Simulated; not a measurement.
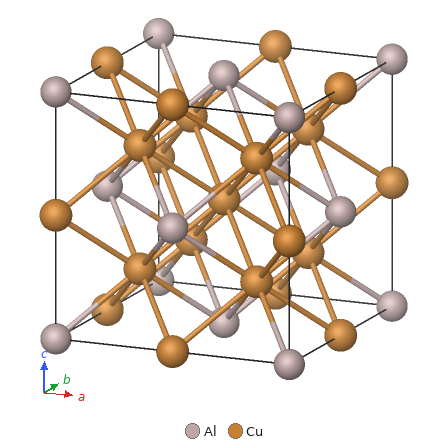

System: AlCu₃, space group Fm-3m (No. 225). The picture shows the conventional cell.

Structure:
```yaml
crystal:
  lattice:
    - [0.00000, 2.88350, 2.88350]
    - [2.88350, 0.00000, 2.88350]
    - [2.88350, 2.88350, 0.00000]
  atoms:
    - { symbol: Al, position: [0.00000, 0.00000, 0.00000] }
    - { symbol: Cu, position: [0.50000, 0.50000, 0.50000] }
    - { symbol: Cu, position: [0.25000, 0.25000, 0.25000] }
    - { symbol: Cu, position: [0.75000, 0.75000, 0.75000] }
```

How it was computed, with an electronic-structure code: volume, enthalpy and cell of a crystal along a series of hydrostatic pressures at zero temperature, keeping its symmetry; changes are against the given cell; the k mesh follows the cell and the gap; plane waves with PAW datasets, Γ-centred k mesh; energies extrapolated to zero smearing. Level: PBEsol, no spin polarisation.

wave cutoff 420 eV; occupations Gaussian; k mesh at zero pressure 12×12×12; smearing width at zero pressure 0.1 eV.

The change of b equals the change of a; the change of c equals the change of a.

Describe the result: the volume change, change of a and enthalpy change against applied pressure. The applied pressure takes the values −2, 0, 2, 5, 10, 20, 40 GPa.

The volume change falls from 1.37 % at applied pressure −2 GPa to −16.05 % at 40 GPa. The change of a falls from 0.45 % at applied pressure −2 GPa to −5.67 % at 40 GPa. The enthalpy change rises from −0.15 eV/atom at applied pressure −2 GPa to 2.72 eV/atom at 40 GPa. The solid is metallic at every point.

```tsv
applied pressure (GPa)	volume change (%)	change of a (%)	enthalpy change (eV/atom)
-2	1.37	0.45	-0.15
0	0.00	0.00	0.00
2	-1.27	-0.43	0.15
5	-3.04	-1.02	0.37
10	-5.59	-1.90	0.73
20	-9.83	-3.39	1.42
40	-16.05	-5.67	2.72
```

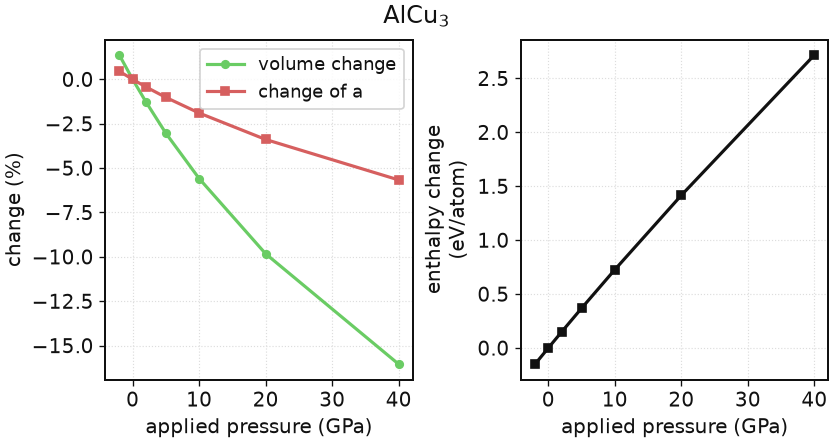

Run times: 7 timed runs behind this (inputs of 4 atoms) took 14 to 35 s of wall time each (median 19 s), on one thread of AMD EPYC 7R43 (Zen 3) or Intel Xeon Platinum 8375C (Ice Lake). Among them: PBEsol cell relaxation, 35 s. Launch command of the longest: `dft run input.yaml --threads 1 --pin off --max-ram 3072MiB --backend cpu --events-out ev --progress --plain --runs-dir out`. The hosts were shared with other jobs. The program was a development build.
